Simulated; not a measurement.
## Two runs on TiCo

System: TiCo (Pm-3m, 6 atoms in the cell).
Method of run A: DFT PBE, scalar-relativistic, plane waves, PAW, spin-polarised.

The structure derives from a Materials Project entry. Text and figures count atoms from 1; the logs count them from 0 in places.

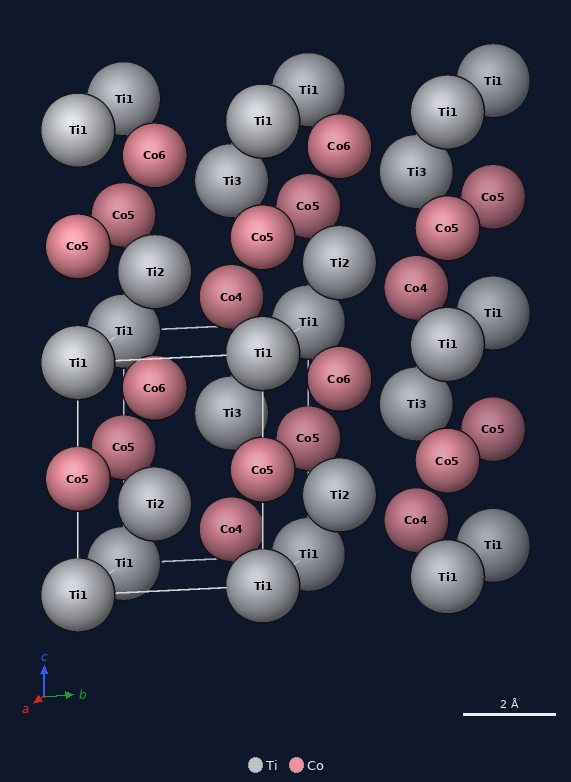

Fig. 1: The structure (spheres-only view of the cell of the calculation, repeated 1 × 2 × 2, seen slightly off an axis; atoms are numbered from 1 in the order of the input).

## The input, run A
```yaml
crystal:
  lattice:
    - [4.2222580375, 0.0, 0.0]
    - [-2.1111290187, 3.6565827218, 0.0]
    - [0.0, 0.0, 5.1711888771]
  atoms:
    - { symbol: Ti, position: [0.0, 0.0, 0.0] }
    - { symbol: Ti, position: [0.6666666667, 0.3333333333, 0.3333333333] }
    - { symbol: Ti, position: [0.3333333333, 0.6666666667, 0.6666666667] }
    - { symbol: Co, position: [0.3333333333, 0.6666666667, 0.1666666667], spin: 1.08 }
    - { symbol: Co, position: [1.0, 1.0, 0.5], spin: 1.08 }
    - { symbol: Co, position: [0.6666666667, 0.3333333333, 0.8333333333], spin: 1.08 }
basis:
  ecutwfc: 420
kpoints:
  mp_grid: { grid: [21, 21, 16] }
hamiltonian:
  xc: pbe
scf:
  occupations: { method: gaussian, width: 0.1 }
output:
  forces: true
  stress: true
  eigenvalues: true
  populations: true
magnetization:
  spin_polarized: true
```

Launched with:
```bash
dft run input.yaml --threads 2 --pin off --max-ram 5120MiB --backend cpu --events-out ev --progress --plain --runs-dir out
```

Hardware: 2 threads of AMD EPYC (Zen 3), 32 GiB of memory available, shared host.

## Output, shortened to warnings, some set-up lines, iterations and results (run A)
```
Basis set: ecut = 420 eV, 1535 PW (Γ), exchange–correlation on 60×60×72 points (8 copies of the dense FFT grid, shifted against one another)
Symmetry: 36 space group operations
k-points: 691 of 7056
Initial density: superposition of atomic densities (chi_scale 0.1, normalization cell)
[...]
SCF iter   1: F=—  HF=-22878.762216 eV  |F-HF|=—  |Δ(HF+E_count)|=         —  Δρ=5.66e-2 (↑3.89e-2 ↓5.66e-2)  dr2=4.55e0  dr2_m=2.05e-1  M=2.793 μB ∫|m|=3.530 μB  β_m=0.30  …
SCF iter   2: F=—  HF=-22877.490704 eV  |F-HF|=—  |Δ(HF+E_count)|=    1.27e0  Δρ=3.00e-2 (↑2.54e-2 ↓3.00e-2)  dr2=2.25e0  dr2_m=1.17e-1  M=2.785 μB ∫|m|=3.531 μB  β_m=0.40  …
SCF iter   3: F=—  HF=-22878.701974 eV  |F-HF|=—  |Δ(HF+E_count)|=    1.21e0  Δρ=1.80e-2 (↑1.53e-2 ↓1.80e-2)  dr2=9.55e-1  dr2_m=3.87e-2  M=2.734 μB ∫|m|=3.496 μB  β_m=0.67  …
SCF iter   4: F=—  HF=-22879.825286 eV  |F-HF|=—  |Δ(HF+E_count)|=    1.12e0  Δρ=1.54e-2 (↑1.06e-2 ↓1.54e-2)  dr2=5.67e-1  dr2_m=5.28e-3  M=2.642 μB ∫|m|=3.347 μB  β_m=0.77  …
SCF iter   5: F=—  HF=-22879.868863 eV  |F-HF|=—  |Δ(HF+E_count)|=   4.36e-2  Δρ=4.82e-3 (↑4.82e-3 ↓3.20e-3)  dr2=2.34e-2  dr2_m=6.22e-4  M=2.607 μB ∫|m|=3.267 μB  β_m=0.84  …
SCF iter   6: F=—  HF=-22879.883314 eV  |F-HF|=—  |Δ(HF+E_count)|=   1.45e-2  Δρ=3.96e-3 (↑3.64e-3 ↓3.96e-3)  dr2=2.64e-2  dr2_m=3.70e-5  M=2.623 μB ∫|m|=3.288 μB  β_m=0.92  …
SCF iter   7: F=—  HF=-22879.883392 eV  |F-HF|=—  |Δ(HF+E_count)|=   7.77e-5  Δρ=2.03e-4 (↑2.03e-4 ↓1.73e-4)  dr2=7.68e-5  dr2_m=1.50e-6  M=2.628 μB ∫|m|=3.298 μB  β_m=0.96  …
SCF iter   8: F=—  HF=-22879.883431 eV  |F-HF|=—  |Δ(HF+E_count)|=   3.91e-5  Δρ=1.13e-4 (↑1.13e-4 ↓6.61e-5)  dr2=1.02e-5  dr2_m=3.45e-6  M=2.629 μB ∫|m|=3.301 μB  β_m=0.98  …
SCF iter   9: F=—  HF=-22879.883429 eV  |F-HF|=—  |Δ(HF+E_count)|=   1.46e-6  Δρ=1.68e-4 (↑6.52e-5 ↓1.68e-4)  dr2=3.23e-5  dr2_m=1.97e-6  M=2.629 μB ∫|m|=3.302 μB  β_m=0.99  …
SCF iter  10: F=—  HF=-22879.883431 eV  |F-HF|=—  |Δ(HF+E_count)|=   1.59e-6  Δρ=6.84e-5 (↑6.84e-5 ↓5.39e-5)  dr2=9.55e-6  dr2_m=5.82e-8  M=2.629 μB ∫|m|=3.303 μB  β_m=0.83  …
SCF iter  11: F=—  HF=-22879.883430 eV  |F-HF|=—  |Δ(HF+E_count)|=   5.41e-7  Δρ=1.73e-5 (↑1.73e-5 ↓6.75e-6)  dr2=3.49e-7  dr2_m=2.91e-8  M=2.629 μB ∫|m|=3.304 μB  β_m=0.76  …
SCF iter  12: F=-22879.883430 eV  HF=-22879.883430 eV  |F-HF|=3.35e-10  |Δ(HF+E_count)|=   4.43e-9  Δρ=2.00e-6 (↑2.00e-6 ↓1.18e-6)  dr2=6.84e-10  dr2_m=1.54e-9  M=2.629 μB …
SCF 1 converged in 12 iterations: F = -22879.883430 eV  dr2 = 6.84e-10
SCF converged after 12 iterations
Magnetization: 2.6292 μB (44.8146 up, 42.1854 down)
Absolute magnetization: 3.3188 μB (∫|ρ↑−ρ↓|, with the PAW one-centre terms)
Spin contamination: 0.2224 ħ² per cell (⟨S²⟩ above its minimum at these occupations)
Per-site moments (μB) at R_I (Å): [(-0.03457042848690063, 1.066557705901875), (-0.03457042848690041, 1.0665577059018747), (-0.034570428486900104, 1.066557705901875), (0.9822558726527827, 1.066557705901875), (0.9822558726527825, 1.066557705901875), (0.9822558726527826, 1.0665577059018747)]
Free energy (F): -22879.883430 eV
Harris-Foulkes:  -22879.883430 eV  (|F-HF|=3.35e-10)
Internal energy: -22879.858951 eV  (E = F + TS)
E sigma→0 (E₀):  -22879.871191 eV
Entropy (-TS):   -0.024479 eV (-4.080 meV/atom)
Fermi energy:    16.662664 eV
--- Per-component energies (eV) ---
  E_band       = -1214.459446
  E_kinetic    = 2187.560223
  E_local      = -11646.071867  (includes V_loc(G=0)·N_el)
  E_nonlocal   = 1379.391270
  E_hartree    = 4915.587287
  E_xc         = -773.078315
  E_vxc        = -986.241367  (∫ρ·V_xc dr)
  E_paw        = -7688.125847  (= ΣΔE_a)
  E_vpaw       = -1980.270936  (= ΣTr[D̂ρ^β])
  E_aug_tail   = 0.000524  (compensation charges beyond the density's cutoff)
  E_ewald      = -11255.122226
  E_smearing   = -0.024479  (= −TS)
  E_closure    = 0.000000  (closes the sum)
  Σ components = -22879.883430   (vs F -22879.883430, Δ=0.00e0)
--- Forces (eV/Å), atoms counted from 1 ---
  atom   1  Ti     0.00000000     0.00000000     0.00000000
  atom   2  Ti     0.00000000     0.00000000     0.00000000
  atom   3  Ti     0.00000000    -0.00000000     0.00000000
  atom   4  Co    -0.00000000     0.00000000     0.00000000
  atom   5  Co    -0.00000000     0.00000000     0.00000000
  atom   6  Co     0.00000000     0.00000000     0.00000000
  max |Σ_I F_I| component: 7.40e-26 eV/Å
--- Stress (GPa, compression-positive) ---
       -0.030547       0.000000      -0.000000
       -0.000000      -0.030547       0.000000
       -0.000000       0.000000      -0.033476
  P = ⅓ Tr σ = -0.0315 GPa (-0.315 kbar)
--- Löwdin populations: 6 sites ---
  site symbol       q [e]    m [muB]
     0     Ti     11.8309    -0.0487
     1     Ti     11.8309    -0.0487
     2     Ti     11.8309    -0.0487
     3     Co     16.8080     0.9675
     4     Co     16.8080     0.9675
     5     Co     16.8080     0.9675
  spilling = 0.012451 (of n_electrons = 87.000000)
```

For run B the input was changed thus:
```diff
-    - { symbol: Co, position: [0.3333333333, 0.6666666667, 0.1666666667], spin: 1.08 }
-    - { symbol: Co, position: [1.0, 1.0, 0.5], spin: 1.08 }
-    - { symbol: Co, position: [0.6666666667, 0.3333333333, 0.8333333333], spin: 1.08 }
+    - { symbol: Co, position: [0.3333333333, 0.6666666667, 0.1666666667], spin: 1.09 }
+    - { symbol: Co, position: [1.0, 1.0, 0.5], spin: 1.09 }
+    - { symbol: Co, position: [0.6666666667, 0.3333333333, 0.8333333333], spin: 1.09 }
-  mp_grid: { grid: [21, 21, 16] }
+  mp_grid: { grid: [12, 12, 8] }
```

Predict how the results change.

With the same functional and potentials, run B lies 0.06 meV per atom higher (other lines of the input change too). The SCF takes 13 iterations against 12. The irreducible k-points go from 691 to 131. On the same kind of shared host run B took about 0.19 times as long.

## Output, shortened to warnings, some set-up lines, iterations and results (run B)
```
Basis set: ecut = 420 eV, 1535 PW (Γ), exchange–correlation on 60×60×72 points (8 copies of the dense FFT grid, shifted against one another)
Symmetry: 36 space group operations
k-points: 131 of 1152
Initial density: superposition of atomic densities (chi_scale 0.1, normalization cell)
[...]
SCF iter   1: F=—  HF=-22878.757628 eV  |F-HF|=—  |Δ(HF+E_count)|=         —  Δρ=5.61e-2 (↑3.94e-2 ↓5.61e-2)  dr2=4.55e0  dr2_m=1.97e-1  M=2.797 μB ∫|m|=3.534 μB  β_m=0.30  …
SCF iter   2: F=—  HF=-22877.488582 eV  |F-HF|=—  |Δ(HF+E_count)|=    1.27e0  Δρ=2.99e-2 (↑2.52e-2 ↓2.99e-2)  dr2=2.25e0  dr2_m=1.12e-1  M=2.788 μB ∫|m|=3.534 μB  β_m=0.40  …
SCF iter   3: F=—  HF=-22878.698651 eV  |F-HF|=—  |Δ(HF+E_count)|=    1.21e0  Δρ=1.80e-2 (↑1.52e-2 ↓1.80e-2)  dr2=9.57e-1  dr2_m=3.74e-2  M=2.725 μB ∫|m|=3.502 μB  β_m=0.67  …
SCF iter   4: F=—  HF=-22879.825825 eV  |F-HF|=—  |Δ(HF+E_count)|=    1.13e0  Δρ=1.52e-2 (↑1.06e-2 ↓1.52e-2)  dr2=5.70e-1  dr2_m=4.84e-3  M=2.645 μB ∫|m|=3.353 μB  β_m=0.77  …
SCF iter   5: F=—  HF=-22879.865508 eV  |F-HF|=—  |Δ(HF+E_count)|=   3.97e-2  Δρ=5.14e-3 (↑5.14e-3 ↓3.75e-3)  dr2=3.16e-2  dr2_m=5.00e-4  M=2.626 μB ∫|m|=3.271 μB  β_m=0.83  …
SCF iter   6: F=—  HF=-22879.882654 eV  |F-HF|=—  |Δ(HF+E_count)|=   1.71e-2  Δρ=3.97e-3 (↑3.68e-3 ↓3.97e-3)  dr2=2.65e-2  dr2_m=3.82e-5  M=2.642 μB ∫|m|=3.292 μB  β_m=0.91  …
SCF iter   7: F=—  HF=-22879.883003 eV  |F-HF|=—  |Δ(HF+E_count)|=   3.49e-4  Δρ=2.10e-4 (↑2.10e-4 ↓1.79e-4)  dr2=8.85e-5  dr2_m=1.30e-6  M=2.649 μB ∫|m|=3.301 μB  β_m=0.96  …
SCF iter   8: F=—  HF=-22879.883060 eV  |F-HF|=—  |Δ(HF+E_count)|=   5.70e-5  Δρ=1.07e-4 (↑1.07e-4 ↓6.28e-5)  dr2=9.20e-6  dr2_m=2.74e-6  M=2.649 μB ∫|m|=3.303 μB  β_m=0.98  …
SCF iter   9: F=—  HF=-22879.883059 eV  |F-HF|=—  |Δ(HF+E_count)|=   6.04e-7  Δρ=1.66e-4 (↑6.08e-5 ↓1.66e-4)  dr2=3.08e-5  dr2_m=2.10e-6  M=2.649 μB ∫|m|=3.305 μB  β_m=0.98  …
SCF iter  10: F=—  HF=-22879.883060 eV  |F-HF|=—  |Δ(HF+E_count)|=   8.52e-7  Δρ=4.23e-5 (↑2.50e-5 ↓4.23e-5)  dr2=3.04e-6  dr2_m=6.51e-8  M=2.649 μB ∫|m|=3.307 μB  β_m=0.93  …
SCF iter  11: F=—  HF=-22879.883060 eV  |F-HF|=—  |Δ(HF+E_count)|=   1.14e-7  Δρ=1.19e-5 (↑1.15e-5 ↓1.19e-5)  dr2=3.62e-7  dr2_m=9.20e-10  M=2.649 μB ∫|m|=3.307 μB  β_m=0.80  …
SCF iter  12: F=—  HF=-22879.883060 eV  |F-HF|=—  |Δ(HF+E_count)|=   2.23e-8  Δρ=1.37e-6 (↑1.37e-6 ↓8.64e-7)  dr2=1.81e-9  dr2_m=2.25e-10  M=2.649 μB ∫|m|=3.307 μB  β_m=0.86  …
SCF iter  13: F=-22879.883060 eV  HF=-22879.883060 eV  |F-HF|=1.48e-9  |Δ(HF+E_count)|=  4.26e-10  Δρ=1.10e-6 (↑4.70e-7 ↓1.10e-6)  dr2=1.69e-9  dr2_m=7.42e-11  M=2.649 μB …
SCF 1 converged in 13 iterations: F = -22879.883060 eV  dr2 = 1.69e-9
SCF converged after 13 iterations
Magnetization: 2.6494 μB (44.8247 up, 42.1753 down)
Absolute magnetization: 3.3225 μB (∫|ρ↑−ρ↓|, with the PAW one-centre terms)
Spin contamination: 0.2194 ħ² per cell (⟨S²⟩ above its minimum at these occupations)
Per-site moments (μB) at R_I (Å): [(-0.033339303012633645, 1.066557705901875), (-0.03333930301263377, 1.0665577059018747), (-0.033339303012633305, 1.066557705901875), (0.9855343632404636, 1.066557705901875), (0.9855343632404638, 1.066557705901875), (0.9855343632404642, 1.0665577059018747)]
Free energy (F): -22879.883060 eV
Harris-Foulkes:  -22879.883060 eV  (|F-HF|=1.48e-9)
Internal energy: -22879.858764 eV  (E = F + TS)
E sigma→0 (E₀):  -22879.870912 eV
Entropy (-TS):   -0.024296 eV (-4.049 meV/atom)
Fermi energy:    16.663532 eV
--- Per-component energies (eV) ---
  E_band       = -1214.500273
  E_kinetic    = 2187.540162
  E_local      = -11645.986171  (includes V_loc(G=0)·N_el)
  E_nonlocal   = 1379.373085
  E_hartree    = 4915.524458
  E_xc         = -773.079721
  E_vxc        = -986.243215  (∫ρ·V_xc dr)
  E_paw        = -7688.108876  (= ΣΔE_a)
  E_vpaw       = -1980.237355  (= ΣTr[D̂ρ^β])
  E_aug_tail   = 0.000524  (compensation charges beyond the density's cutoff)
  E_ewald      = -11255.122226
  E_smearing   = -0.024296  (= −TS)
  E_closure    = 0.000000  (closes the sum)
  Σ components = -22879.883060   (vs F -22879.883060, Δ=0.00e0)
--- Forces (eV/Å), atoms counted from 1 ---
  atom   1  Ti     0.00000000     0.00000000     0.00000000
  atom   2  Ti     0.00000000    -0.00000000     0.00000000
  atom   3  Ti     0.00000000     0.00000000     0.00000000
  atom   4  Co     0.00000000     0.00000000     0.00000000
  atom   5  Co    -0.00000000     0.00000000     0.00000000
  atom   6  Co    -0.00000000     0.00000000    -0.00000000
  max |Σ_I F_I| component: 2.20e-26 eV/Å
--- Stress (GPa, compression-positive) ---
       -0.010098      -0.000000       0.000000
       -0.000000      -0.010098       0.000000
       -0.000000       0.000000      -0.002433
  P = ⅓ Tr σ = -0.0075 GPa (-0.075 kbar)
--- Löwdin populations: 6 sites ---
  site symbol       q [e]    m [muB]
     0     Ti     11.8311    -0.0466
     1     Ti     11.8311    -0.0466
     2     Ti     11.8311    -0.0466
     3     Co     16.8075     0.9702
     4     Co     16.8075     0.9702
     5     Co     16.8075     0.9702
  spilling = 0.012462 (of n_electrons = 87.000000)
```

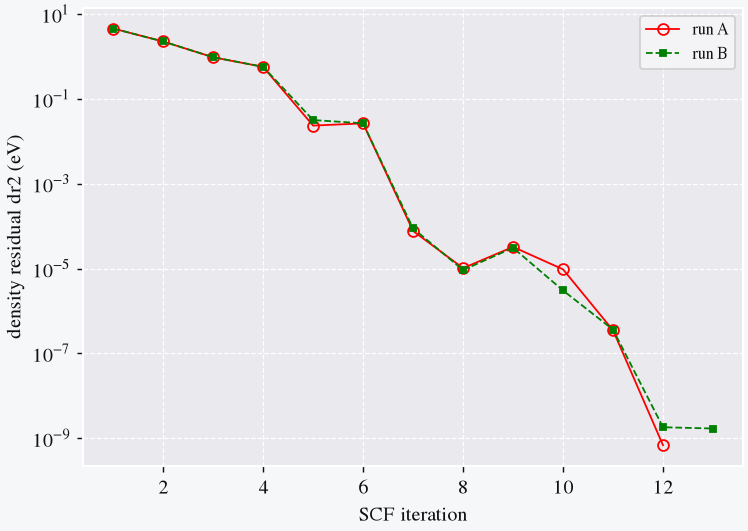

Fig. 2: Convergence of the two runs: density residual dr2 against the SCF iteration. Run A takes 12 iterations in all, and run B takes 13.

## The two runs side by side

```tsv
quantity	run A	run B
outcome	converged	converged
free energy per atom (eV)	−3813.3139	−3813.3138
energy per atom, smearing taken to zero (eV)	−3813.3119	−3813.3118
gap on the mesh (eV)	0.00	0.00
net moment of the cell (μB)	2.63	2.65
absolute moment of the cell (μB)	3.32	3.32
pressure (GPa)	−0.03	−0.01
largest force (eV/Å)	0.000	0.000
SCF iterations	12	13
irreducible k-points	691	131
plane waves at Γ	1535	1535
wall time (shared host)	3.8 min	43 s
```
